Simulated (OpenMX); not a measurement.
## Energy of ZnO along an even scaling of the cell

System: ZnO (P6₃mc, 4 atoms in the cell).
Method: Kohn-Sham DFT of a periodic cell, PBE, OpenMX 2013 PBE set, no spin polarisation (OpenMX 3.8.5).

The 7 runs differ only in the geometry, by an even scaling of the cell at fixed fractional positions. The structure derives from an entry of the Crystallography Open Database.

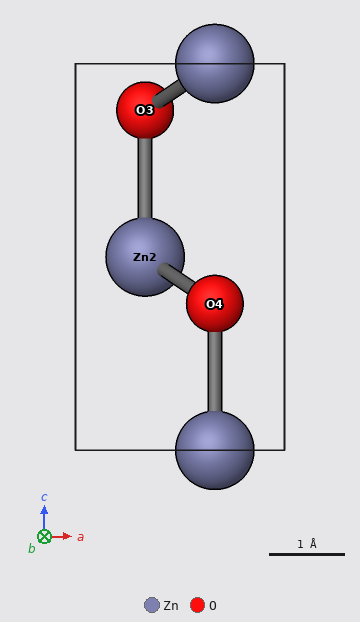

Figure 1. The structure of run 4 (ball-and-stick view of the cell of the calculation, along the b axis; atoms are numbered from 1 in the order of the input). An atom can appear more than once, as a periodic image.

## Input of run 4
```
System.CurrrentDirectory             ./
System.Name                          ZnO
DATA.PATH                            ./DFT_DATA13
level.of.stdout                      1
level.of.fileout                     0
Species.Number                       2
<Definition.of.Atomic.Species
  Zn  Zn6.0H-s3p2d2          Zn_PBE13H
  O   O6.0-s2p2d1            O_PBE13
Definition.of.Atomic.Species>

Atoms.Number                         4
Atoms.SpeciesAndCoordinates.Unit     FRAC
<Atoms.SpeciesAndCoordinates
    1  Zn    0.6666666667    0.3333333333    0.0000000000  10.000 10.000
    2  Zn    0.3333333333    0.6666666667    0.5000000000  10.000 10.000
    3  O     0.3333333333    0.6666666667    0.8790100000   3.000  3.000
    4  O     0.6666666667    0.3333333333    0.3790100000   3.000  3.000
Atoms.SpeciesAndCoordinates>

Atoms.UnitVectors.Unit               Ang
<Atoms.UnitVectors
     3.2493080000    0.0000000000    0.0000000000
    -1.6246540000    2.8139832727    0.0000000000
     0.0000000000    0.0000000000    5.2057090000
Atoms.UnitVectors>

scf.XcType                           GGA-PBE
scf.SpinPolarization                 off
scf.ElectronicTemperature            580.226
scf.energycutoff                     500.0
scf.maxIter                          100
scf.EigenvalueSolver                 band
scf.Kgrid                            9 9 5
scf.Mixing.Type                      rmm-diisk
scf.Init.Mixing.Weight               0.05
scf.Min.Mixing.Weight                0.001
scf.Max.Mixing.Weight                0.3
scf.Mixing.History                   25
scf.Mixing.StartPulay                8
scf.criterion                        1.0e-8
scf.stress.tensor                    on
MD.Type                              nomd
```

Command:
```bash
openmx ZnO.dat -nt 1 > ZnO.std
```

Lattice vectors (Å) and fractional positions of run 4:
```
   3.249308    0.000000    0.000000
  -1.624654    2.813983    0.000000
   0.000000    0.000000    5.205709
Zn  0.666667  0.333333  0.000000
Zn  0.333333  0.666667  0.500000
O   0.333333  0.666667  0.879010
O   0.666667  0.333333  0.379010
```

Run 6 has the same physical settings and fractional positions; its lattice vectors (Å) are:
```
   3.292067    0.000000    0.000000
  -1.646033    2.851014    0.000000
   0.000000    0.000000    5.274213
```

## Results, with one run withheld

| run | volume per atom (Å³) | free energy per atom, from the lowest run given (meV) | gap on the mesh (eV) |
| --- | --- | --- | --- |
| 1 | 11.186 | 65.58 | 1.41 |
| 2 | 11.424 | 41.97 | 1.36 |
| 3 | 11.662 | 24.43 | 1.31 |
| 4 | 11.900 | 11.70 | 1.26 |
| 5 | 12.138 | 3.63 | 1.21 |
| 6 | 12.376 | ? | ? |
| 7 | 12.614 | 0.00 | 1.11 |

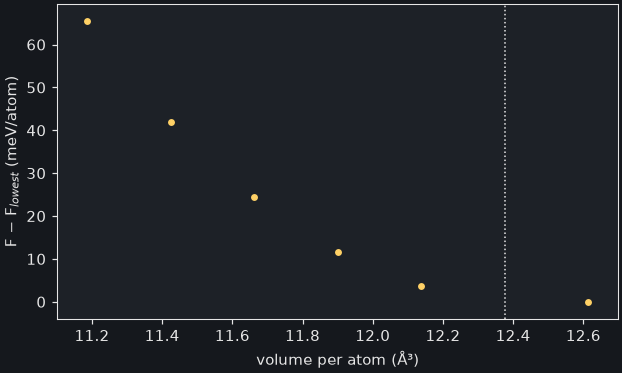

Figure 2. Free energy per atom of the runs given; the dotted line marks run 6.

Fit the runs given and predict run 6.

A cubic polynomial in V^(−2/3) (the Birch–Murnaghan form), fitted to the 6 runs given, misses them by at most 0.13 meV per atom. With x = V^(−2/3) − 0.19288 Å⁻², it reads F = 16.135 + 4679 x + 3.2945e+05 x² + 61671 x³ (meV per atom). At run 6 it gives −0.08 meV per atom, and the run itself gives 0.08. The fit has its minimum at 12.490 Å³ per atom, where V d²F/dV² gives 129 GPa. Cell shape and fractional positions are held, so this is the stiffness under even scaling; the relaxed bulk modulus wasn't computed. The gap on the mesh goes, without turning, from 1.41 eV in run 1 to 1.11 eV in run 7; run 6 has 1.16 eV. These are gaps of this functional on this mesh, which can miss the band edges; they aren't the measured gap.

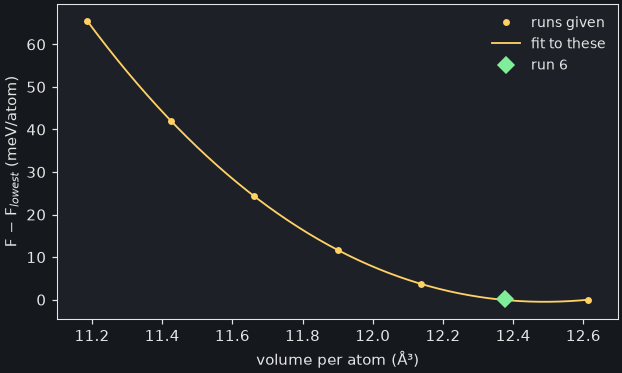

Figure 3. The fit and the withheld run.

## Some lines of the output (run 6)
```
[...]
  Cell_Volume =    334.058191210316 (Bohr^3)
        Total energy (Hartree) at MD = 1
   kloop=0
   kloop=1
   kloop=202
```

Notes: With a small basis of atomic orbitals these values can differ much from converged plane-wave results.

Time and hardware: 7 timed runs behind this (PBE single point; inputs of 4 atoms) needed 2 to 2.6 min of wall time each (median 2.2 min), on one thread of Arm Neoverse V1 or Intel Xeon 6975P-C (Granite Rapids). The hosts were shared with other jobs.
